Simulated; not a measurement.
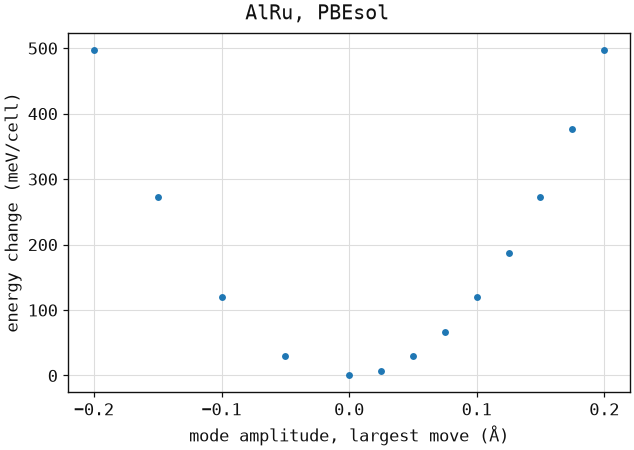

The figure shows the energy change against mode amplitude for AlRu, space group Pm-3m (No. 221).

Starting cell:
```xyz
4
Lattice="-2.9764 0.0000 -2.9764 0.0000 -2.9764 -2.9764 -2.9764 -2.9764 0.0000" Properties=species:S:1:pos:R:3 pbc="T T T"
Al    0.0000    0.0000    0.0000
Al   -2.9764   -2.9764   -2.9764
Ru   -1.4882   -1.4882   -1.4882
Ru   -4.4646   -4.4646   -4.4646
```

Displacement pattern for amplitude 1 (x, y, z for each atom, in the order of the cell):
```
atom     x      y     z
 Al1  0.00  -1.00  0.00
 Al2  0.00   1.00  0.00
 Ru3  0.00   0.00  0.00
 Ru4  0.00   0.00  0.00
```

How it was computed, with an electronic-structure code: a normal mode of the cell frozen into a crystal at growing amplitude, by plane-wave density functional theory with PAW datasets, free energies less that of the undisturbed cell, pressure positive in compression; scalar-relativistic. Level: PBEsol, no spin polarisation.

```csv
setting,value
wave cutoff,420 eV
k mesh,18×18×18
occupations,Gaussian
smearing width,0.15 eV
k shift,"(0, 0, 0) (mesh steps)"
start,relaxed
```

The points at mode amplitude −0.15, −0.05, 0.1 and 0.2 follow from computed ones by symmetry.

From this curve and the settings, what does the calculation give for the force along the mode and pressure at the same points?

The force along the mode falls from 5.3 eV/Å at mode amplitude −0.200 Å to −5.3 eV/Å at 0.200 Å, and changes sign near 0.000 Å. The pressure goes from 3.919 GPa at mode amplitude −0.200 Å to 3.919 GPa at 0.200 Å, not monotonically, with a low of −0.026 GPa at 0.000 Å.

```csv
"mode amplitude, largest move (Å)",force along the mode (eV/Å),pressure (GPa)
-0.200,5.3,3.919
-0.150,3.8,2.162
-0.100,2.4,0.936
-0.050,1.2,0.213
0.000,0.0,-0.026
0.025,-0.6,0.034
0.050,-1.2,0.213
0.075,-1.8,0.513
0.100,-2.4,0.936
0.125,-3.1,1.485
0.150,-3.8,2.162
0.175,-4.5,2.971
0.200,-5.3,3.919
```

Time and hardware: 9 of the runs behind this (PBEsol single point; inputs of 4 atoms) took 6.5 to 16 s of wall time each (median 12 s), on 2 threads of Intel Xeon Platinum 8259CL (Skylake/Cascade Lake). Launch command: `dft run input.yaml --threads 2 --pin off --max-ram 5120MiB --backend cpu --events-out ev --progress --plain --runs-dir out`. The hosts were shared with other jobs. The program was a development build.
